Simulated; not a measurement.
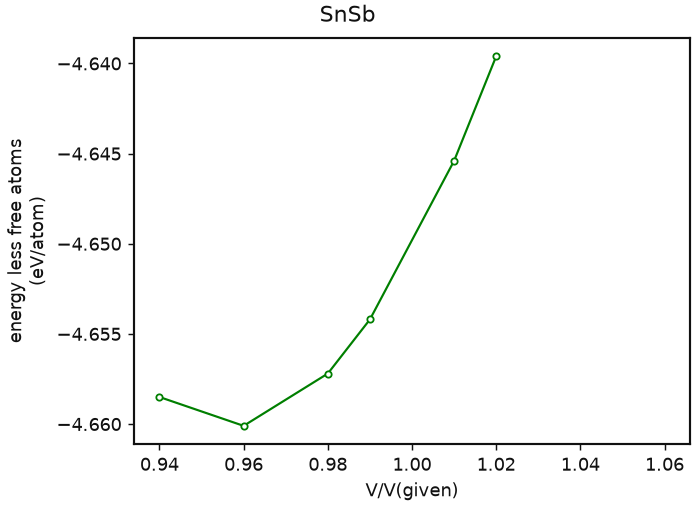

Plotted: energy less free atoms against V/V(given) for SnSb, space group Fm-3m (No. 225).

The given structure:
```yaml
crystal:
  lattice:
    - [0.00000, 3.06500, 3.06500]
    - [3.06500, 0.00000, 3.06500]
    - [3.06500, 3.06500, 0.00000]
  atoms:
    - { symbol: Sn, position: [0.00000, 0.00000, 0.00000] }
    - { symbol: Sb, position: [0.50000, 0.50000, 0.50000] }
```

Computed with an electronic-structure code: periodic Kohn-Sham DFT of a crystal at fixed atoms, scaled to the stated factor times the given cell, energy less spherical unpolarised free atoms. Level: LDA.

- method: all-electron LAPW
- relativity: scalar
- k mesh: 9×9×9
- occupations: Fermi–Dirac
- smearing width: 0.03 eV
- basis error target: 1 (meV/atom)
- nucleus: Gaussian

V(given) is 28.79 Å³/atom.

The points at V/V(given) 1.04 and 1.06 are left out of the plot. What values does the calculation give there?

```csv
V/V(given),energy less free atoms (eV/atom)
1.04,-4.6259
1.06,-4.6092
```

Note: no spin-orbit coupling on heavy atoms.

Time and hardware: 8 timed runs behind this (inputs of 2 atoms) took 13 to 16 s of wall time each (median 15 s), on one thread of Arm Neoverse V2. The hosts were shared with other jobs. The program was a development build.
